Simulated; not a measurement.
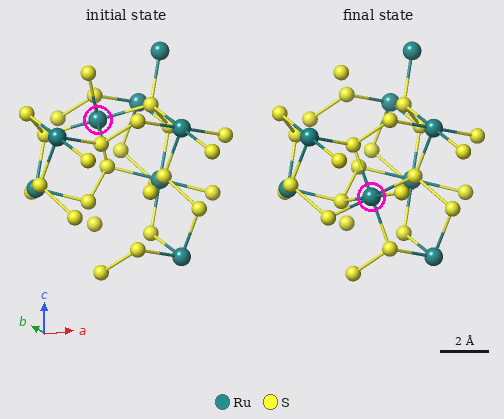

The two relaxed end points of a path for a defect cell of composition Ru3S8 with a Ru vacancy (11 atoms in the cell). Style: ball-and-stick. Shown: the atoms within 5.0 Å of the middle of the path, slightly off an axis. The moving atom is ringed, with any periodic copies. Bonds to atoms that aren't drawn are left out.

Level of theory: DFT, PAW plane waves, PBE.

The input:
```yaml
crystal:
  lattice:
    - [5.535181, 0.0, 0.0]
    - [0.0, 5.535181, 0.0]
    - [0.0, 0.0, 5.535181]
  atoms:
    - { symbol: Ru, position: [-0.00098031, -0.00136301, 0.00015731] }
    - { symbol: Ru, position: [0.49706163, 0.49916266, -0.00152334] }
    - { symbol: Ru, position: [0.00103018, 0.50007395, 0.4988399] }
    - { symbol: S, position: [0.38596594, 0.38515913, 0.38909138] }
    - { symbol: S, position: [0.10946096, 0.61195038, 0.89065015] }
    - { symbol: S, position: [0.88859689, 0.10825096, 0.61107167] }
    - { symbol: S, position: [0.60998505, 0.89404791, 0.10850292] }
    - { symbol: S, position: [0.61113877, 0.61858498, 0.61571697] }
    - { symbol: S, position: [0.8917063, 0.39460778, 0.11596941] }
    - { symbol: S, position: [0.11341014, 0.89471876, 0.38589227] }
    - { symbol: S, position: [0.38337607, 0.11226756, 0.88499908] }
kpoints:
  mp_grid: { grid: [3, 3, 3] }
magnetization:
  spin_polarized: false
scf:
  occupations: { method: gaussian, width: 0.1 }
hamiltonian:
  pseudopotentials: { kind: paw }
  xc: pbe
basis:
  ecutwfc: 420
neb:
  images: 3
  relax_end_points: true
  climbing: true
  f_tol: 0.05
  max_iterations: 40
  order_check: false
  final_atoms:
    - { symbol: Ru, position: [-0.00098031, -0.00136301, 0.00015731] }
    - { symbol: Ru, position: [0.50691298, 0.00274413, -0.49963159] }
    - { symbol: Ru, position: [0.00103018, 0.50007395, 0.4988399] }
    - { symbol: S, position: [0.38596594, 0.38515913, 0.38909138] }
    - { symbol: S, position: [0.10946096, 0.61195038, 0.89065015] }
    - { symbol: S, position: [0.88859689, 0.10825096, 0.61107167] }
    - { symbol: S, position: [0.60998505, 0.89404791, 0.10850292] }
    - { symbol: S, position: [0.61113877, 0.61858498, 0.61571697] }
    - { symbol: S, position: [0.8917063, 0.39460778, 0.11596941] }
    - { symbol: S, position: [0.11341014, 0.89471876, 0.38589227] }
    - { symbol: S, position: [0.38337607, 0.11226756, 0.88499908] }
```

Command:
```bash
dft run input.yaml --threads 4 --pin off --max-ram 8192MiB --backend cpu --events-out ev --progress --plain --runs-dir out
```

> Predict the minimum-energy path and its barrier.

The two ends have the same energy, and the highest point, image 3, lies 3.58 eV above the start. It is a vacancy jump: a nearby atom moves into the empty site and leaves its own site empty. A Ru atom travels furthest, 3.91 Å from end to end, along [0 −1 −1], on a path that bends up to 0.64 Å away from the straight line. At the highest image its nearest neighbour (S) is 2.13 Å away, against 2.30 Å at the start, and the surrounding atoms stand up to 0.47 Å off the mean of their end positions. The band is converged.

Energies of the converged images:

| image | path (Å) | E (eV) |
| --- | --- | --- |
| 0 | 0.00 | 0.000 |
| 1 | 1.26 | 1.997 |
| 2 | 2.52 | 3.087 |
| 3 | 3.78 | 3.584 |
| 4 | 5.32 | 0.000 |

The geometry at the top of the path:

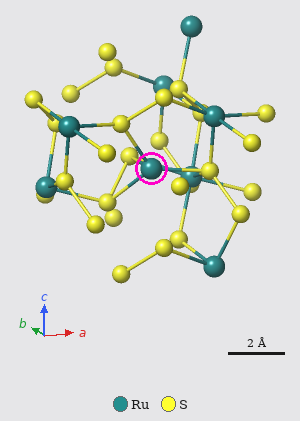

Limits of the set-up: the k-point mesh may be coarse for a cell with partly filled bands; the periodic images lie only 5.5 Å apart, so the values are limited by the cell's size.

Timing: the run behind this (11 atoms in its input) needed 4.3 min of wall time on 4 threads of Arm Neoverse V2, with a peak memory of 0.89 GiB. The host was shared with other jobs. The program was a development build.
